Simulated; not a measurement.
**Run report: Ir, geometry relaxation (part 2 of 2)**

Ir (1 atom in the cell); DFT r2SCAN, scalar-relativistic, plane waves, PAW, no spin polarisation; cutoff 500 eV, 18×18×18 k-mesh, Gaussian smearing of 0.1 eV. The structure derives from an entry of the Crystallography Open Database.

Geometry of the input (Å; fractional positions):
```
0.0000  1.9156  1.9156
1.9156  0.0000  1.9156
1.9156  1.9156  0.0000
Ir 0.0000  0.0000  0.0000
```

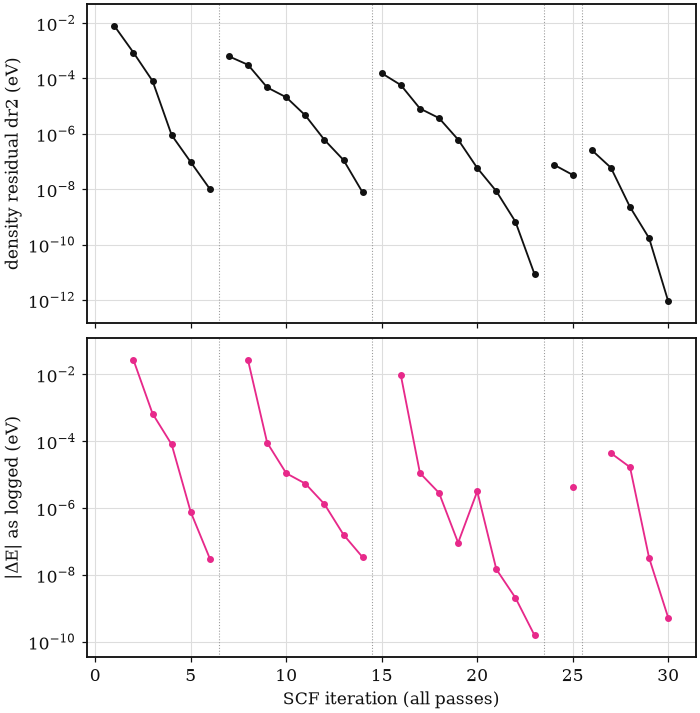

Figure 1. Convergence of the self-consistent field: density residual dr2 and size of the energy change against the SCF iteration. The dotted lines part the SCF passes of the relaxation: geometry steps, rejected trials and re-solves on a re-selected basis. The 5 passes take 2 to 9 iterations each, 30 in all.

```
basis re-selected at this cell: Δ(F+E_penalty+E_count) = -1.144e-4 eV, ΔP = +0.005 GPa vs the last step (what re-selecting the basis moved, of the pressure what is left beyond the Pulay correction that the steps carried, after the strain that the cell walked since its last selection, with what the two solves' SCF thresholds leave and, on support functions, any second-order correction that the steps lacked; it is no measure of the basis error at this ecutwfc). This SCF's stress stands 2.57e-3 GPa from its target on what of the cell is left free (relax.cell.stress_tol is 5.00e-2 GPa) and its largest allowed force component is 0.00e0 eV/Å (relax.f_tol is 5.00e-3 eV/Å): within both
SCF converged after 5 iterations
Free energy (F): -11948.727339 eV
Harris-Foulkes:  -11948.727339 eV  (|F-HF|=7.28e-12)
Internal energy: -11948.722423 eV  (E = F + TS)
E sigma→0 (E₀):  -11948.724881 eV
Entropy (-TS):   -0.004916 eV (-4.916 meV/atom)
Fermi energy:    25.498241 eV
--- Per-component energies (eV) ---
  E_band       = -102.485908
  E_kinetic    = 623.507646
  E_local      = -1070.609624  (includes V_loc(G=0)·N_el)
  E_nonlocal   = 73.924229
  E_hartree    = 411.633401
  E_xc         = -255.489631
  E_vxc        = -333.601821  (∫ρ·V_xc dr)
  E_paw        = -9249.698755  (= ΣΔE_a)
  E_vpaw       = -239.681388  (= ΣTr[D̂ρ^β])
  E_aug_tail   = -0.000017  (compensation charges beyond the density's cutoff)
  E_vtau       = 20.708276  (kinetic-family band-sum trace: ∫τ·v_τ [+ j·A + Jᵃ·Aᵃ] dr)
  E_ewald      = -2481.672778
  E_core_change = -0.316894  (= ΣΔE_core)
  E_smearing   = -0.004916  (= −TS)
  E_closure    = 0.000000  (closes the sum)
  Σ components = -11948.727339   (vs F -11948.727339, Δ=0.00e0)
--- Forces (eV/Å), atoms counted from 1 ---
  atom   1  Ir    -0.00000000    -0.00000000    -0.00000000
  max |Σ_I F_I| component: 4.11e-32 eV/Å
--- Stress (GPa, compression-positive) ---
        0.002574      -0.000000       0.000000
       -0.000000       0.002574      -0.000000
       -0.000000      -0.000000       0.002574
  P = ⅓ Tr σ = 0.0026 GPa (0.026 kbar)
--- Band table (eV; the first three rows and the last of 195) ---
  k-point 0: bands = ["-69.4745", "-25.3080", "-25.3080", "-25.3080", "13.9874", "21.4750", "21.4750", "21.4750", "24.1726", "24.1726", "39.7227", "45.4952", "45.4952"]
  k-point 1: bands = ["-69.4723", "-25.3343", "-25.3116", "-25.3116", "14.1316", "21.3969", "21.5369", "21.5369", "24.1321", "24.1321", "39.9708", "44.8522", "45.7322"]
  k-point 2: bands = ["-69.4659", "-25.4097", "-25.3219", "-25.3219", "14.5489", "21.1971", "21.6985", "21.6985", "24.0446", "24.0446", "40.6530", "43.5048", "46.4239"]
  k-point 194: bands = ["-69.3762", "-25.9031", "-25.8196", "-25.6261", "18.9259", "19.9084", "21.0039", "23.6710", "27.0342", "34.0936", "34.1638", "35.5190", "39.3386"]
--- Relaxed structure (4 steps of the walk, 3 accepted, 1 SCFs on fresh bases) ---
  F+E_penalty+E_count = -11948.72733883 eV   max|allowed force component| = 0.000e0 eV/Å   (the final SCF, on the basis selected at the relaxed cell)
  cell:  # Å, volume = 14.2018 Å³
    - [-2.547686016447794e-35, 1.922079779269888, 1.922079779269888]
    - [1.922079779269888, 1.4012273090462876e-34, 1.922079779269888]
    - [1.922079779269888, 1.922079779269888, -8.916901057567282e-35]
  atoms:
    - { symbol: Ir, position: [0.0, 0.0, 0.0] }
```

Trajectory as extended XYZ (Å, eV, eV/Å), 5 frames, from step=1 to step=5:
```
1
Lattice="0.0000 1.9156 1.9156 1.9156 0.0000 1.9156 1.9156 1.9156 0.0000" Properties=species:S:1:pos:R:3:forces:R:3 step=1 energy=-11948.72559 pressure_GPa=3.93
Ir    0.0000    0.0000    0.0000    0.0000   0.0000   0.0000
1
Lattice="0.0000 1.9337 1.9337 1.9337 0.0000 1.9337 1.9337 1.9337 0.0000" Properties=species:S:1:pos:R:3:forces:R:3 step=2 energy=-11948.72164 pressure_GPa=-6.54 accepted=F
Ir    0.0000    0.0000    0.0000    0.0000   0.0000   0.0000
1
Lattice="0.0000 1.9223 1.9223 1.9223 0.0000 1.9223 1.9223 1.9223 0.0000" Properties=species:S:1:pos:R:3:forces:R:3 step=3 energy=-11948.72722 pressure_GPa=-0.14
Ir    0.0000    0.0000    0.0000    0.0000   0.0000   0.0000
1
Lattice="0.0000 1.9221 1.9221 1.9221 0.0000 1.9221 1.9221 1.9221 0.0000" Properties=species:S:1:pos:R:3:forces:R:3 step=4 energy=-11948.72722 pressure_GPa=-0.00
Ir    0.0000    0.0000    0.0000    0.0000   0.0000   0.0000
1
Lattice="0.0000 1.9221 1.9221 1.9221 0.0000 1.9221 1.9221 1.9221 0.0000" Properties=species:S:1:pos:R:3:forces:R:3 step=5 energy=-11948.72734 pressure_GPa=0.00
Ir    0.0000    0.0000    0.0000    0.0000   0.0000   0.0000
```

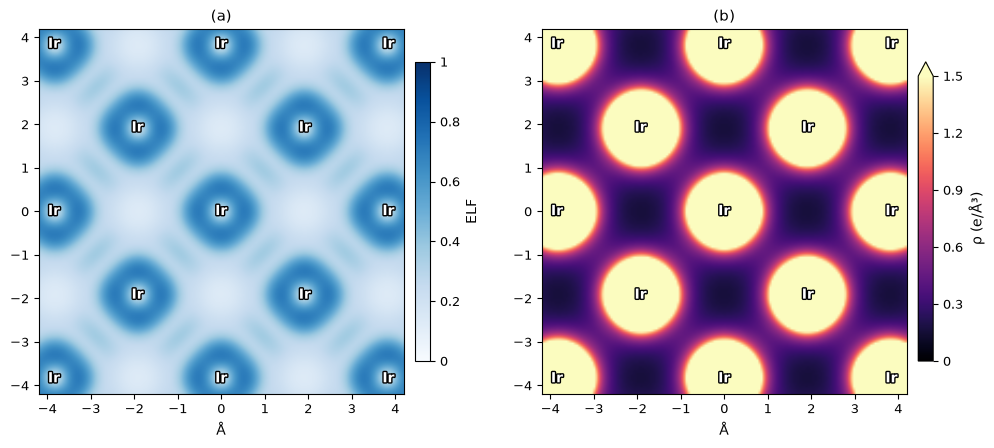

Figure 2. (a) electron localisation function; (b) valence pseudo-density on the (010) plane of the conventional cell. The plane passes through Ir nuclei. Away from the nuclei the density in this plane falls to 0.17 e/Å³ at its lowest. The strong features right at Ir lie inside the PAW spheres (semicore, d or f shells) and say nothing about bonding. The plotted fields are those of the smooth pseudo-waves, so they aren't physical inside the PAW spheres.

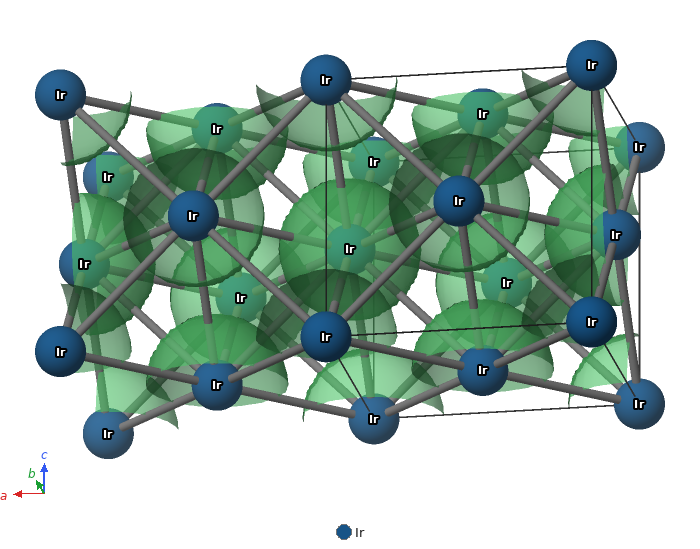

Figure 3. Isosurface of the valence electron density at 0.8 e/Å³ (green), seen at an oblique angle. Sticks mark near contacts. The outline is the cell set on symmetry axes. At this value the density breaks into separate islands; it holds about 75 % of the electrons treated as valence (semicore included). It is pinched off along the Ir–Ir (2.72 Å) contacts. On the grid the lowest density along these lines, outside the cores, is 0.44 e/Å³ (Ir–Ir, 2.72 Å).

Key numbers:

```json
{"quantity": "outcome", "value": "converged"}
{"quantity": "space group (tolerance 0.01 Å)", "value": "Fm-3m (225)"}
{"quantity": "electrons treated", "value": "17"}
{"quantity": "free energy", "value": "−11948.7273 eV"}
{"quantity": "Fermi energy", "value": "25.498 eV"}
{"quantity": "gap on the k-point mesh", "value": "none (metallic)"}
{"quantity": "pressure", "value": "0.00 GPa"}
{"quantity": "final volume", "value": "14.20 Å³"}
{"quantity": "largest force (length of the vector) at the end", "value": "under 0.001 eV/Å"}
{"quantity": "final cell", "value": "a = 2.718 Å, b = 2.718 Å, c = 2.718 Å, α = 60.00°, β = 60.00°, γ = 60.00°"}
{"quantity": "wall time", "value": "28 s"}
{"quantity": "peak memory", "value": "0.36 GiB"}
```

Notes:

Spin–orbit coupling is left out, which matters for Ir.
